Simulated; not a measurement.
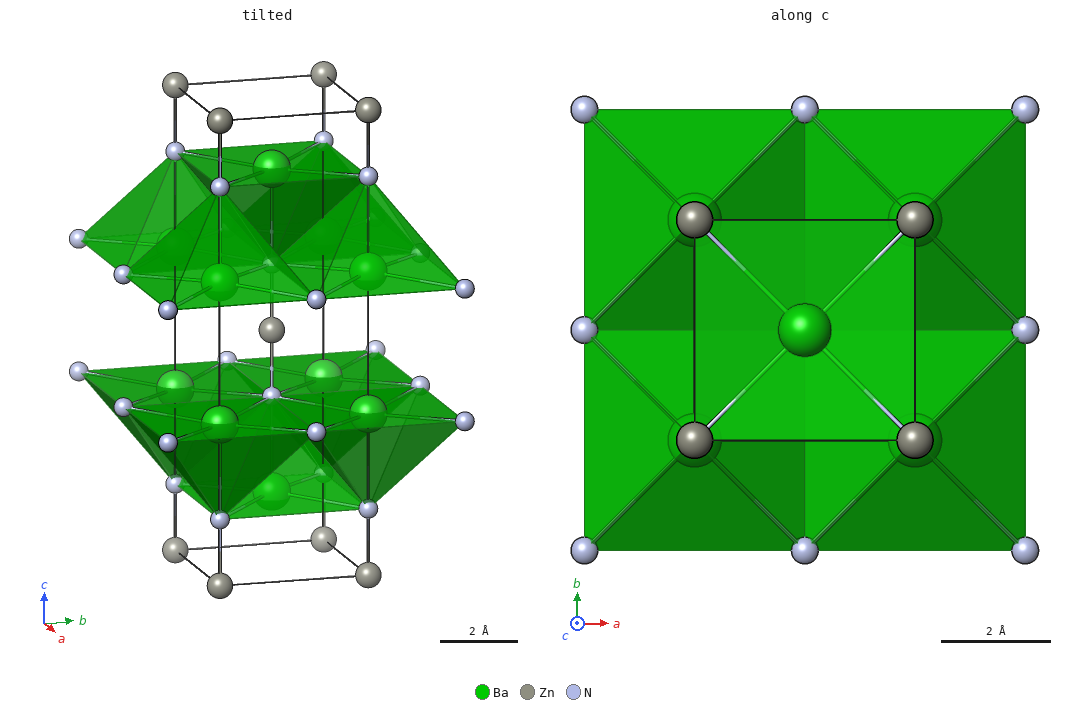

Figure: polyhedral view slightly off an axis and along the c axis. The conventional unit cell is drawn as a box. A few atoms beyond the faces are included.

Ba2ZnN2, space group I4/mmm (No. 139), a = 4.070 Å, b = 4.070 Å, c = 12.582 Å, α = 90.00°, β = 90.00°, γ = 90.00°. Its origin is a structure based on an entry of the Crystallography Open Database. The cell was then strained or its atoms displaced on purpose. It was run through an electronic-structure code as a DFT input.

This one geometry was computed with an electronic-structure code (DFT, plane waves, PAW) at three levels of theory: PBE, r2SCAN and HSE06. It was relaxed with r2SCAN and then strained.

> How does the band gap change with the level of theory?

PBE: a gap of 0.29 eV, direct; r2SCAN: a gap of 0.46 eV, direct; HSE06: a gap of 1.00 eV, direct.

> Collect the results in a table.

| level | cutoff (eV) | k-mesh of the run's cell | gap (eV) | pressure (GPa) |
| --- | --- | --- | --- | --- |
| PBE | 420 | 8×8×8 | 0.29 | 6.4 |
| r2SCAN | 500 | 8×8×8 | 0.46 | 5.4 |
| HSE06 | 420 | 6×6×6 | 1.00 | 5.3 |

Gaps are taken on the k-mesh, the band path or extra points of each run.

Wall-clock times with 5 atoms in the input: PBE single point, 4.1 s; r2SCAN single point, 9 s; HSE06 single point, 5.1 min. They ran on 4 threads of Arm Neoverse V1. Each time covers all that its run computed. The hosts were shared, so the times are rough. The program was a development build.
